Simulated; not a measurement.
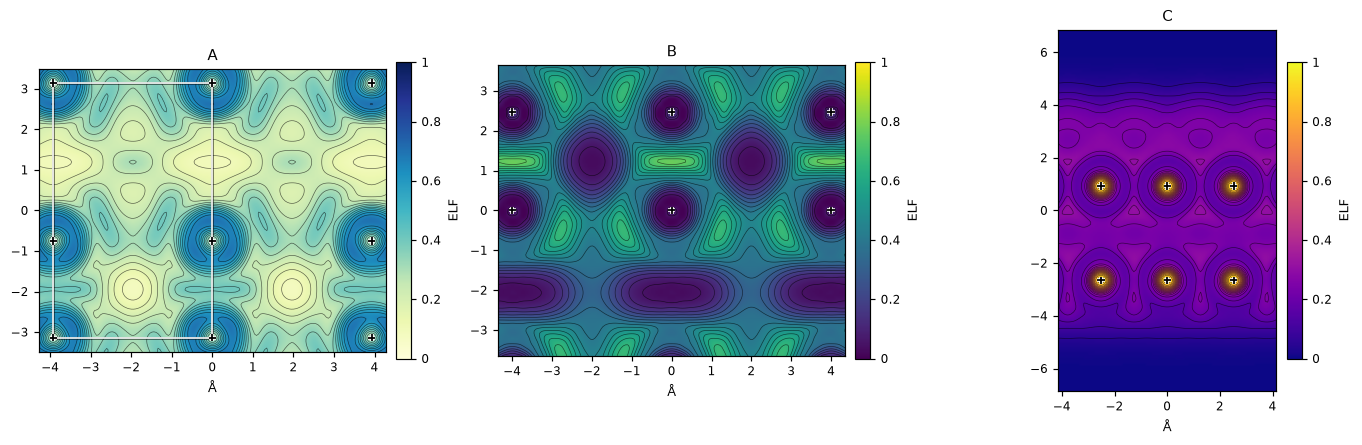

The ELF of 3 systems, each on a plane through atoms (crosses mark nuclei in the plane).

These are results of DFT PBEsol, scalar-relativistic, plane waves, PAW, not measurements.

System 1: Cu (slab), the (100) plane of the calculation cell, a cut from vacuum to vacuum. Computed without spin polarisation.

```
Cu
1.0
    15.11811    0.00000    0.00000
     0.00000    2.51968    0.00000
     0.00000    0.00000   19.12674
Cu
24
Direct
  0.00000 0.00000 0.07842
  0.08333 0.50000 0.17158
  0.16667 0.00000 0.07842
  0.25000 0.50000 0.17158
  0.33333 0.00000 0.07842
  0.41667 0.50000 0.17158
  0.50000 0.00000 0.07842
  0.58333 0.50000 0.17158
  0.66667 0.00000 0.07842
  0.75000 0.50000 0.17158
  0.83333 0.00000 0.07842
  0.91667 0.50000 0.17158
  0.00000 0.00000 0.26551
  0.08333 0.50000 0.35600
  0.16667 0.00000 0.26551
  0.25000 0.50000 0.35600
  0.33333 0.00000 0.26551
  0.41667 0.50000 0.35600
  0.50000 0.00000 0.26551
  0.58333 0.50000 0.35600
  0.66667 0.00000 0.26551
  0.75000 0.50000 0.35600
  0.83333 0.00000 0.26551
  0.91667 0.50000 0.35600
```

System 2: Ir, the (010) plane of the conventional cell. Space group P6₃/mmc; computed without spin polarisation.

System 3: Ge, the (010) plane of the conventional cell. Space group P6₃/mmc; a cell that goes back to a database of computed crystals (as listed there, or changed since), not necessarily the ambient phase.

Q: Match each panel to its system.

A: Panel A is system 2, Ir: the plane holds Ir. Ir–Ir (2.39 Å): the ELF is about 0.40 at the midpoint. Panel B is system 3, Ge: the plane holds Ge. Ge–Ge (2.47 Å): the ELF peaks at about 0.75 between the atoms. Panel C is system 1, Cu: the plane holds Cu. Cu–Cu (2.52 Å): the ELF is about 0.25 at the midpoint (no shared electron pair shows on this line).

Wall time of the runs: PBEsol cell relaxation (2 runs, 4 atoms), 24 to 41 s each on 1 to 2 threads; PBEsol relaxation (24 atoms), 5.3 min on 4 threads. They ran on Intel Xeon 6975P-C (Granite Rapids) or Intel Xeon Platinum 8259CL (Skylake/Cascade Lake). Launch command of the longest: `dft run input.yaml --threads 4 --pin off --max-ram 12288MiB --backend cpu --events-out ev --progress --plain --runs-dir out`. This isn't a like-for-like benchmark. The hosts were shared with other jobs. The program was a development build.
